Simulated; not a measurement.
The input:

```yaml
crystal:
  lattice:
    - [-2.0000686112, 2.0000686112, 5.1236788559]
    - [2.0000686112, -2.0000686112, 5.1236788559]
    - [2.0000686112, 2.0000686112, -5.1236788559]
  atoms:
    - { symbol: Sn, position: [0.0, 0.0, 0.0] }
    - { symbol: Sn, position: [0.75, 0.25, 0.5] }
    - { symbol: O, position: [0.54652259, 0.04652259, 0.5] }
    - { symbol: O, position: [0.20347741, 0.20347741, 0.0] }
    - { symbol: O, position: [0.95347741, 0.45347741, 0.5] }
    - { symbol: O, position: [0.79652259, 0.79652259, 0.0] }
hamiltonian:
  xc: pbesol
  pseudopotentials: { kind: paw_fr }
magnetization:
  noncollinear: true
  spin_orbit: true
kpoints:
  mp_grid: { grid: [7, 7, 7] }
  band_path:
    path:
      - [[0.0, 0.0, 0.0], [-0.5, 0.5, 0.0], [-0.5, 0.5, -0.0761896521], [-0.2880948261, 0.2880948261, -0.2880948261], [0.0, 0.0, 0.0], [0.5, 0.5, -0.5], [0.2880948261, 0.7119051739, -0.7119051739], [0.0, 0.5, -0.5], [-0.25, 0.75, -0.25], [0.0761896521, 0.9238103479, -0.5], [0.5, 0.5, -0.5]]
      - [[-0.5, 0.5, 0.0], [-0.25, 0.75, -0.25]]
    npoints: 14
scf:
  occupations: { method: fermi_dirac, width: 0.05 }
  n_extra_bands: 15
output:
  forces: true
  stress: true
  eigenvalues: true
  fatbands: false
```

System: SnO₂, space group I4_1/amd (No. 141), 6 atoms in the primitive cell.

Computed with an electronic-structure code: PBEsol, built-in PAW, spin-orbit coupling, no magnetisation, 7×7×7 k mesh, 420 eV cutoff, Fermi-Dirac smearing of 0.05 eV.

What will the band structure look like? The path is Γ–X–Y–Σ–Γ–Z–Σ1–N–P–Y1–Z|X–P.

The material is gapped. The gap along this path is 1.56 eV and indirect, from the valence-band top at P to the conduction-band bottom at Γ; the smallest direct gap is 1.95 eV, at Γ. At X the top valence band lies only 0.05 eV lower. The top valence band spans 0.6 eV and the lowest conduction band 5.7 eV. The direct gaps are 5.30 eV at N, 5.26 eV at Σ1 and 6.78 eV at Y.

The PAW data sets were made with another functional. LDA, GGA and most meta-GGA functionals understate gaps. The usual form of SnO2 is rutile. In reduced coordinates of the cell that was run, X is (−0.5, 0.5, 0), Y is (−0.5, 0.5, −0.076), Σ is (−0.288, 0.288, −0.288), Z is (0.5, 0.5, −0.5), Σ1 is (0.288, 0.712, −0.712), N is (0, 0.5, −0.5), P is (−0.25, 0.75, −0.25) and Y1 is (0.076, 0.924, −0.5).

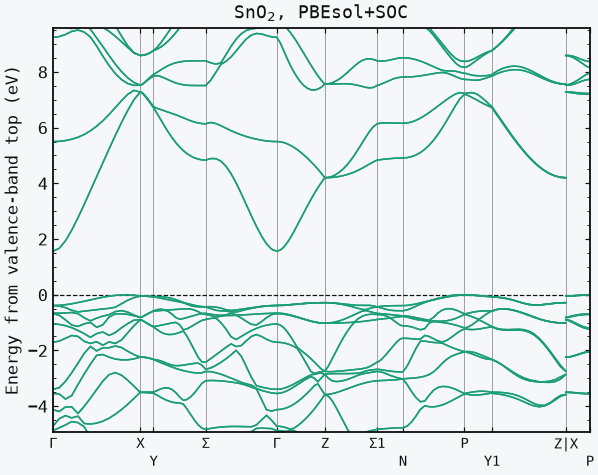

Band structure. Energies are counted from the top of the valence band.

The PBEsol band structure with spin-orbit coupling behind this (6 atoms in its input) needed 30 s of wall time on 2 threads of AMD EPYC 9R45 (Zen 5), with a peak memory of 1 GiB. Command: `dft run input.yaml --threads 2 --pin off --max-ram 5632MiB --backend cpu --events-out ev --progress --plain --runs-dir out`. The host was shared with other jobs. The program was a development build.
